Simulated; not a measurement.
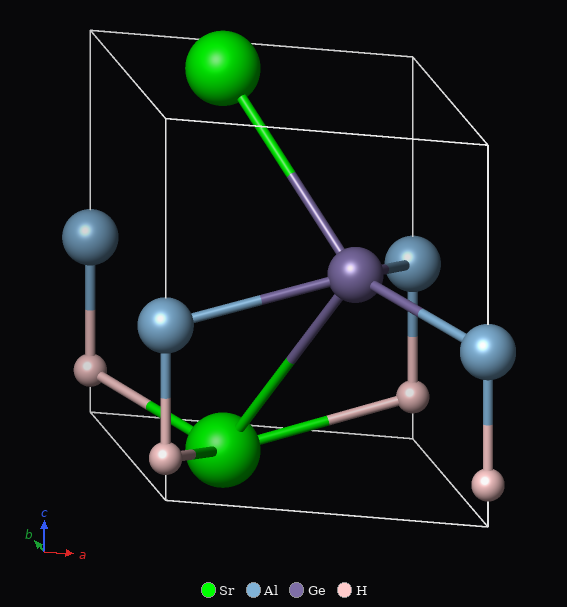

Structure drawing (ball-and-stick), viewed slightly off an axis. The parallelepiped is the conventional unit cell.

Cell constants: a = 4.227 Å, b = 4.227 Å, c = 4.966 Å, α = 90.00°, β = 90.00°, γ = 120.00°.

Pairs joined by sticks: Al–Ge up to 3.13 Å, Al–H up to 2.08 Å, Ge–Sr up to 4.09 Å, H–Sr up to 3.04 Å (cut-off distances).

Question: What is the formula unit?

Answer: SrAlGeH. The cell holds 1 Sr, 1 Al, 1 Ge, 1 H, counting shared atoms by their share.

Question: What is the Hermann-Mauguin symbol of the space group?

Answer: P3m1 (No. 156), with Sr on 1b, Al on 1a, Ge on 1c and H on 1a.

Question: Describe the bonded network.

Answer: With all bonds counted the structure is a three-dimensional framework. Leaving out the bonds to Sr, what remains is AlGeH layers parallel to (001).

The initial geometry was a structure listed in the Materials Project. The cell was then strained or its atoms displaced on purpose. A calculation with the program used it as input.

Time and hardware: the r2SCAN single point behind this (4 atoms in its input) needed 15 s of wall time on 4 threads of Arm Neoverse V1, with a peak memory of 0.65 GiB. The host was shared, so the time is rough. The program was a development build.
